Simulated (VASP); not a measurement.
## Optical-spectrum calculation of InSe (part 2 of 3)

The same run, continued: InSe (R3m, 4 atoms in the cell); Kohn-Sham DFT of a periodic cell, PBEsol with D3(BJ), VASP PAW PBE potentials, recommended, no spin polarisation (VASP 6.6.1); cutoff 520 eV, 15×15×15 k-mesh, Gaussian smearing of 0.02 eV. The structure derives from an entry of the Crystallography Open Database.

Geometry of the input (Å; fractional positions):
```
2.0000  1.1547  8.4400
-2.0000  1.1547  8.4400
0.0000  -2.3094  8.4400
In 0.0008  0.0008  0.0008
In 0.1105  0.1105  0.1105
Se 0.6167  0.6167  0.6167
Se 0.8279  0.8279  0.8279
```

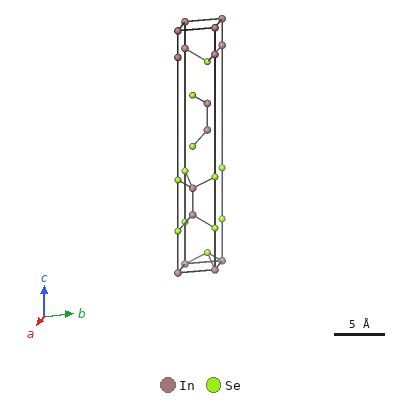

**Figure 1.** The structure (ball-and-stick view of the cell 3 times as large as that of the calculation, set on its symmetry axes, seen slightly off an axis).

### Parts of OUTCAR, continued
```
 k-point    24 :       0.2000    0.1333   -0.0000
  band No.  band energies     occupation
      1     -10.7968      2.00000
      2     -10.6905      2.00000
      3     -10.6212      2.00000
      4     -10.5886      2.00000
      5     -10.5009      2.00000
      6     -10.4824      2.00000
      7     -10.4775      2.00000
      8     -10.3542      2.00000
      9     -10.3119      2.00000
     10     -10.2160      2.00000
     11      -9.2463      2.00000
     12      -8.9079      2.00000
     13      -2.2096      2.00000
     14      -0.0673      2.00000
     15       1.1802      2.00000
     16       2.0553      2.00000
     17       2.2566      2.00000
     18       2.4361      2.00000
     19       3.0073      2.00000
     20       6.0198      0.00000
     21       6.8181      0.00000
     22       7.4480      0.00000
     23       8.4698      0.00000
     24       8.7058      0.00000
     25       9.3129      0.00000
     26      10.2919      0.00000
     27      10.8011      0.00000
     28      11.9135      0.00000
     29      12.7032      0.00000
     30      12.7942      0.00000
     31      13.4588      0.00000

 [... further k-points ...]

 [bands above 31 left out]

------------------------ aborting loop because EDIFF is reached ----------------------------------------

 Edisp (eV)   -1.15593

 E8    (eV) :    -0.7882

  FORCE on cell =-STRESS in cart. coord.  units (eV):
  Direction    XX          YY          ZZ          XY          YZ          ZX
  --------------------------------------------------------------------------------------
  -------------------------------------------------------------------------------------
  Total      -1.01726    -1.01726    -1.23272     0.00000     0.00000     0.00000
  in kB     -13.93637   -13.93637   -16.88811     0.00000     0.00000     0.00000
  external pressure =      -14.92 kB  Pullay stress =        0.00 kB

 VOLUME and BASIS-vectors are now :
 -----------------------------------------------------------------------------
  energy-cutoff  :      520.00
  volume of cell :      116.95
      direct lattice vectors                 reciprocal lattice vectors
     2.000000000  1.154700540  8.440000000     0.250000000  0.144337567  0.039494471
    -2.000000000  1.154700540  8.440000000    -0.250000000  0.144337567  0.039494471
     0.000000000 -2.309401080  8.440000000     0.000000000 -0.288675134  0.039494471

 POSITION                                       TOTAL-FORCE (eV/Angst)
 -----------------------------------------------------------------------------------
      0.00000      0.00000      0.02035         0.000000     -0.000000      0.002072
      0.00000      0.00000      2.79870         0.000000     -0.000000     -0.001464
      0.00000      0.00000     15.61541         0.000000      0.000000     -0.001013
      0.00000      0.00000     20.96346         0.000000      0.000000      0.000405
 -----------------------------------------------------------------------------------
    total drift:                                0.000000     -0.000000      0.000547

  FREE ENERGIE OF THE ION-ELECTRON SYSTEM (eV)
  ---------------------------------------------------
  free  energy   TOTEN  =       -16.7544384515 eV

  energy  without entropy=      -16.7544384515  energy(sigma->0) =      -16.75443845

 electrical conductivity sigma (Mega S m-1) (frequency dependency in vasprun.xml)
  --------------------------------------------------------------------------------------
       0.000       0.000       0.000
       0.000       0.000       0.000
      -0.000       0.000       0.000

  frequency dependent IMAGINARY DIELECTRIC FUNCTION (independent particle, no local field effects) density-density
     E(ev)      X         Y         Z        XY        YZ        ZX
  --------------------------------------------------------------------------------------------------------------
     0.00000     0.00000     0.00000     0.00000     0.00000     0.00000     0.00000
     0.44566     0.05891     0.05891     1.57887     0.00000    -0.00000     0.00000
     0.89133     0.24664     0.24664     3.43734     0.00000    -0.00000     0.00000
     1.33699     0.50194     0.50194     2.77245     0.00000     0.00000     0.00000
     1.78266     1.18199     1.18199     2.43591     0.00000    -0.00000     0.00000
     2.22832     1.97864     1.97864     4.26439     0.00000     0.00000     0.00000
     2.67399     4.66527     4.66527    11.22802    -0.00000    -0.00000     0.00000
     3.11965     8.36840     8.36840    16.61097    -0.00000     0.00000    -0.00000
     3.56532    14.12273    14.12273    11.49858     0.00000     0.00000     0.00000
     4.01098    14.78592    14.78592    10.09852     0.00000    -0.00000     0.00000
     4.45665    13.55705    13.55705     5.33102    -0.00000    -0.00000     0.00000
     4.90231     8.12821     8.12821     7.81658    -0.00000     0.00000    -0.00000
     5.34798     7.51019     7.51019     7.64802    -0.00000     0.00000    -0.00000
     5.79364     8.83673     8.83673     5.63283    -0.00000     0.00000    -0.00000
     6.23931     9.22868     9.22868     7.15053    -0.00000     0.00000     0.00000
     6.68497     5.47074     5.47074     4.81634    -0.00000     0.00000    -0.00000
     7.13064     4.24586     4.24586     3.08368     0.00000     0.00000    -0.00000
     7.57630     2.92782     2.92782     2.67990     0.00000     0.00000     0.00000
     8.02197     2.58183     2.58183     3.02321    -0.00000    -0.00000    -0.00000
     8.46763     2.35943     2.35943     3.39365    -0.00000     0.00000    -0.00000
     8.91330     2.10875     2.10875     2.60210     0.00000     0.00000    -0.00000
     9.35896     1.95020     1.95020     1.96649     0.00000     0.00000    -0.00000
     9.80463     1.69122     1.69122     1.87913    -0.00000     0.00000    -0.00000
    10.25029     1.33749     1.33749     1.61532    -0.00000     0.00000    -0.00000
    10.69596     1.07092     1.07092     1.28000    -0.00000     0.00000    -0.00000
    11.14162     0.92558     0.92558     1.15106    -0.00000     0.00000     0.00000
    11.58729     0.73380     0.73380     1.12563    -0.00000     0.00000     0.00000
    12.03295     0.67777     0.67777     0.97966    -0.00000     0.00000    -0.00000
    12.47862     0.56224     0.56224     0.91312    -0.00000     0.00000     0.00000
    12.92428     0.51183     0.51183     0.76800    -0.00000     0.00000     0.00000
    13.36995     0.50003     0.50003     0.62429    -0.00000     0.00000    -0.00000
    13.81561     0.47716     0.47716     0.59090    -0.00000     0.00000    -0.00000
    14.26128     0.50032     0.50032     0.52962     0.00000     0.00000    -0.00000
    14.70694     0.46696     0.46696     0.48445    -0.00000     0.00000    -0.00000
    15.15261     0.36750     0.36750     0.52185     0.00000     0.00000    -0.00000
    15.59827     0.34982     0.34982     0.48918    -0.00000     0.00000    -0.00000
    16.04394     0.38919     0.38919     0.53092    -0.00000     0.00000    -0.00000
    16.48960     0.44112     0.44112     0.54960    -0.00000     0.00000    -0.00000
    16.93527     0.33795     0.33795     0.46618    -0.00000     0.00000    -0.00000
    17.38093     0.28636     0.28636     0.39371     0.00000     0.00000    -0.00000
    17.82660     0.31085     0.31085     0.53063     0.00000     0.00000    -0.00000
    18.27226     0.39049     0.39049     0.49746    -0.00000     0.00000    -0.00000
    18.71793     0.48463     0.48463     0.61833     0.00000     0.00000    -0.00000
    19.16359     0.39012     0.39012     0.28401     0.00000     0.00000    -0.00000
    19.60926     0.26597     0.26597     0.22938     0.00000     0.00000    -0.00000
    20.05492     0.30315     0.30315     0.22538    -0.00000     0.00000    -0.00000
    20.50059     0.28793     0.28793     0.25372    -0.00000     0.00000    -0.00000
    20.94625     0.29929     0.29929     0.29604    -0.00000     0.00000    -0.00000
    21.39192     0.29560     0.29560     0.27694    -0.00000     0.00000    -0.00000
    21.83758     0.22677     0.22677     0.23499     0.00000     0.00000    -0.00000
    22.28325     0.20723     0.20723     0.21089    -0.00000     0.00000     0.00000
    22.72891     0.17445     0.17445     0.17850    -0.00000     0.00000    -0.00000
    23.17458     0.16902     0.16902     0.16662    -0.00000     0.00000    -0.00000
    23.62024     0.17066     0.17066     0.16644    -0.00000     0.00000    -0.00000
    24.06591     0.17423     0.17423     0.17559    -0.00000     0.00000    -0.00000
    24.51157     0.16176     0.16176     0.15855    -0.00000     0.00000    -0.00000
    24.95724     0.13424     0.13424     0.13052     0.00000     0.00000     0.00000
    25.40290     0.14080     0.14080     0.12644     0.00000     0.00000    -0.00000
    25.84857     0.14787     0.14787     0.14844     0.00000     0.00000    -0.00000
    26.29423     0.13364     0.13364     0.14070     0.00000     0.00000    -0.00000
    26.73990     0.12633     0.12633     0.14502    -0.00000     0.00000    -0.00000
    27.18556     0.14873     0.14873     0.17852    -0.00000     0.00000    -0.00000
    27.63123     0.16174     0.16174     0.17367    -0.00000     0.00000    -0.00000
    28.07689     0.15982     0.15982     0.17421     0.00000     0.00000    -0.00000
    28.52256     0.16393     0.16393     0.17700    -0.00000     0.00000    -0.00000
    28.96822     0.16467     0.16467     0.17301    -0.00000     0.00000    -0.00000
    29.41389     0.16839     0.16839     0.15115    -0.00000     0.00000    -0.00000
    29.85955     0.15685     0.15685     0.15410     0.00000     0.00000    -0.00000
    30.30522     0.13759     0.13759     0.13170     0.00000     0.00000    -0.00000
    30.75088     0.12672     0.12672     0.11669     0.00000     0.00000    -0.00000
    31.19655     0.13367     0.13367     0.13717     0.00000     0.00000    -0.00000
    31.64221     0.14093     0.14093     0.15037    -0.00000     0.00000    -0.00000
    32.08788     0.15126     0.15126     0.14816     0.00000     0.00000    -0.00000
    32.53354     0.14167     0.14167     0.14650    -0.00000     0.00000    -0.00000
    32.97921     0.13667     0.13667     0.16524     0.00000     0.00000    -0.00000
    33.42487     0.15718     0.15718     0.17016     0.00000     0.00000    -0.00000
    33.87054     0.15836     0.15836     0.16441     0.00000     0.00000    -0.00000
    34.31620     0.14574     0.14574     0.14348     0.00000     0.00000    -0.00000
    34.76187     0.13089     0.13089     0.10383     0.00000     0.00000    -0.00000
    35.20753     0.07711     0.07711     0.06475     0.00000     0.00000    -0.00000
    35.65320     0.03032     0.03032     0.02724     0.00000     0.00000    -0.00000
    36.09886     0.01013     0.01013     0.00904     0.00000     0.00000    -0.00000
    36.54453     0.00543     0.00543     0.00505     0.00000     0.00000    -0.00000
    36.99019     0.00389     0.00389     0.00355    -0.00000     0.00000    -0.00000
    37.43586     0.00296     0.00296     0.00288     0.00000     0.00000    -0.00000
    37.88152     0.00251     0.00251     0.00247     0.00000     0.00000    -0.00000
    38.32719     0.00219     0.00219     0.00217     0.00000     0.00000    -0.00000
    38.77285     0.00196     0.00196     0.00195     0.00000     0.00000    -0.00000
    39.21852     0.00178     0.00178     0.00177     0.00000     0.00000    -0.00000
    39.66418     0.00163     0.00163     0.00162     0.00000     0.00000    -0.00000
    40.10985     0.00150     0.00150     0.00150     0.00000     0.00000    -0.00000
    40.55551     0.00140     0.00140     0.00140     0.00000     0.00000    -0.00000
    41.00118     0.00130     0.00130     0.00131     0.00000     0.00000    -0.00000
    41.44684     0.00122     0.00122     0.00123     0.00000     0.00000    -0.00000
    41.89251     0.00115     0.00115     0.00116     0.00000     0.00000    -0.00000
    42.33817     0.00109     0.00109     0.00109     0.00000     0.00000    -0.00000
    42.78383     0.00103     0.00103     0.00104     0.00000     0.00000    -0.00000
    43.22950     0.00098     0.00098     0.00098     0.00000     0.00000    -0.00000
    43.67516     0.00093     0.00093     0.00094    -0.00000     0.00000    -0.00000
    44.12083     0.00089     0.00089     0.00089    -0.00000     0.00000    -0.00000

  frequency dependent      REAL DIELECTRIC FUNCTION (independent particle, no local field effects) density-density
     E(ev)        X           Y           Z          XY          YZ          ZX
  --------------------------------------------------------------------------------------------------------------
     0.00000     8.95815     8.95815    11.48382     0.00000     0.00000     0.00000
     0.44566     9.08200     9.08200    12.14370     0.00000     0.00000     0.00000
     0.89133     9.49532     9.49532    10.43540     0.00000     0.00000     0.00000
     1.33699    10.17077    10.17077    11.28819     0.00000     0.00000     0.00000
     1.78266    11.05135    11.05135    11.32900     0.00000     0.00000    -0.00000
     2.22832    12.05666    12.05666    12.84951    -0.00000     0.00000     0.00000
     2.67399    13.83414    13.83414    14.60176    -0.00000     0.00000    -0.00000
     3.11965    15.69210    15.69210     7.69414     0.00000     0.00000    -0.00000
     3.56532     9.51464     9.51464     1.18495    -0.00000    -0.00000     0.00000
     4.01098     4.73892     4.73892    -1.05449    -0.00000     0.00000     0.00000
     4.45665    -0.49280    -0.49280     1.03790    -0.00000     0.00000    -0.00000
     4.90231    -1.32024    -1.32024     2.08332    -0.00000    -0.00000    -0.00000
     5.34798    -0.02484    -0.02484    -0.37188    -0.00000    -0.00000    -0.00000
     5.79364     0.46070     0.46070    -0.53205     0.00000     0.00000    -0.00000
     6.23931    -2.93274    -2.93274    -0.38066     0.00000     0.00000     0.00000
     6.68497    -4.01204    -4.01204    -2.89302     0.00000     0.00000    -0.00000
     7.13064    -3.09404    -3.09404    -2.05180     0.00000     0.00000    -0.00000
     7.57630    -2.79142    -2.79142    -0.98097    -0.00000    -0.00000     0.00000
     8.02197    -1.99134    -1.99134    -0.67632    -0.00000     0.00000    -0.00000
     8.46763    -1.79431    -1.79431    -0.71079     0.00000     0.00000     0.00000
     8.91330    -1.49566    -1.49566    -1.45606     0.00000     0.00000    -0.00000
     9.35896    -1.52932    -1.52932    -1.31806    -0.00000     0.00000    -0.00000
     9.80463    -1.42152    -1.42152    -1.02310    -0.00000     0.00000     0.00000
    10.25029    -1.24423    -1.24423    -0.96904    -0.00000    -0.00000    -0.00000
    10.69596    -1.13250    -1.13250    -0.89995     0.00000    -0.00000     0.00000
    11.14162    -0.97366    -0.97366    -0.67761     0.00000    -0.00000    -0.00000
    11.58729    -0.76003    -0.76003    -0.52726     0.00000    -0.00000    -0.00000
    12.03295    -0.59503    -0.59503    -0.48372     0.00000     0.00000     0.00000
    12.47862    -0.43695    -0.43695    -0.39298    -0.00000    -0.00000    -0.00000
    12.92428    -0.27302    -0.27302    -0.35127     0.00000    -0.00000     0.00000
    13.36995    -0.16595    -0.16595    -0.27539    -0.00000    -0.00000    -0.00000
    13.81561    -0.07266    -0.07266    -0.09979     0.00000     0.00000    -0.00000
    14.26128     0.00546     0.00546    -0.04725     0.00000     0.00000    -0.00000
    14.70694     0.01314     0.01314     0.09777    -0.00000    -0.00000    -0.00000
    15.15261     0.05031     0.05031     0.13727     0.00000    -0.00000    -0.00000
    15.59827     0.19403     0.19403     0.20109    -0.00000    -0.00000    -0.00000
    16.04394     0.26940     0.26940     0.27441     0.00000    -0.00000    -0.00000
    16.48960     0.25005     0.25005     0.23696     0.00000    -0.00000    -0.00000
    16.93527     0.21590     0.21590     0.20888     0.00000    -0.00000    -0.00000
    17.38093     0.32475     0.32475     0.33304     0.00000    -0.00000    -0.00000
    17.82660     0.45346     0.45346     0.39868    -0.00000    -0.00000    -0.00000
    18.27226     0.47384     0.47384     0.31764     0.00000     0.00000    -0.00000
    18.71793     0.42599     0.42599     0.20726    -0.00000    -0.00000    -0.00000
    19.16359     0.27673     0.27673     0.15983     0.00000    -0.00000    -0.00000
    19.60926     0.38450     0.38450     0.28780     0.00000    -0.00000    -0.00000
    20.05492     0.42874     0.42874     0.39839    -0.00000    -0.00000    -0.00000
    20.50059     0.43453     0.43453     0.45035     0.00000    -0.00000    -0.00000
    20.94625     0.46317     0.46317     0.44873    -0.00000    -0.00000     0.00000
    21.39192     0.42256     0.42256     0.42177     0.00000    -0.00000    -0.00000
    21.83758     0.44263     0.44263     0.42931    -0.00000    -0.00000     0.00000
    22.28325     0.46646     0.46646     0.46166     0.00000    -0.00000    -0.00000
    22.72891     0.49278     0.49278     0.48869     0.00000     0.00000    -0.00000
    23.17458     0.52819     0.52819     0.51692     0.00000    -0.00000     0.00000
    23.62024     0.55583     0.55583     0.55591     0.00000    -0.00000    -0.00000
    24.06591     0.56382     0.56382     0.56229    -0.00000     0.00000    -0.00000
    24.51157     0.57436     0.57436     0.55693     0.00000    -0.00000     0.00000
    24.95724     0.59339     0.59339     0.59563     0.00000    -0.00000     0.00000
    25.40290     0.63033     0.63033     0.63480     0.00000     0.00000    -0.00000
    25.84857     0.63498     0.63498     0.64668     0.00000    -0.00000    -0.00000
    26.29423     0.64410     0.64410     0.66298    -0.00000     0.00000    -0.00000
    26.73990     0.68165     0.68165     0.68371    -0.00000     0.00000    -0.00000
    27.18556     0.70150     0.70150     0.70262     0.00000     0.00000    -0.00000
    27.63123     0.68946     0.68946     0.68004     0.00000     0.00000    -0.00000
    28.07689     0.68679     0.68679     0.68644    -0.00000    -0.00000    -0.00000
    28.52256     0.69860     0.69860     0.67979     0.00000    -0.00000     0.00000
    28.96822     0.69876     0.69876     0.67584     0.00000    -0.00000    -0.00000
    29.41389     0.68807     0.68807     0.68054     0.00000    -0.00000    -0.00000
    29.85955     0.68410     0.68410     0.67560     0.00000    -0.00000     0.00000
    30.30522     0.68610     0.68610     0.67924    -0.00000    -0.00000    -0.00000
    30.75088     0.70362     0.70362     0.71207     0.00000    -0.00000     0.00000
    31.19655     0.71637     0.71637     0.72859     0.00000    -0.00000     0.00000
    31.64221     0.72516     0.72516     0.72457     0.00000     0.00000    -0.00000
    32.08788     0.71805     0.71805     0.71397    -0.00000    -0.00000    -0.00000
    32.53354     0.70997     0.70997     0.71774     0.00000    -0.00000    -0.00000
    32.97921     0.71935     0.71935     0.72636     0.00000    -0.00000    -0.00000
    33.42487     0.71608     0.71608     0.69034    -0.00000    -0.00000    -0.00000
    33.87054     0.69264     0.69264     0.66860     0.00000    -0.00000    -0.00000
    34.31620     0.67262     0.67262     0.65457    -0.00000    -0.00000    -0.00000
    34.76187     0.64713     0.64713     0.62415     0.00000    -0.00000    -0.00000
    35.20753     0.62817     0.62817     0.63611     0.00000    -0.00000    -0.00000
```

The VASP run behind this (4 atoms in its input) took 1.9 h (wall time) on one MPI rank of Intel Xeon Platinum 8488C (Sapphire Rapids). Command: `mpirun -np 1 vasp_std > vasp.out`. The host was shared with other jobs.
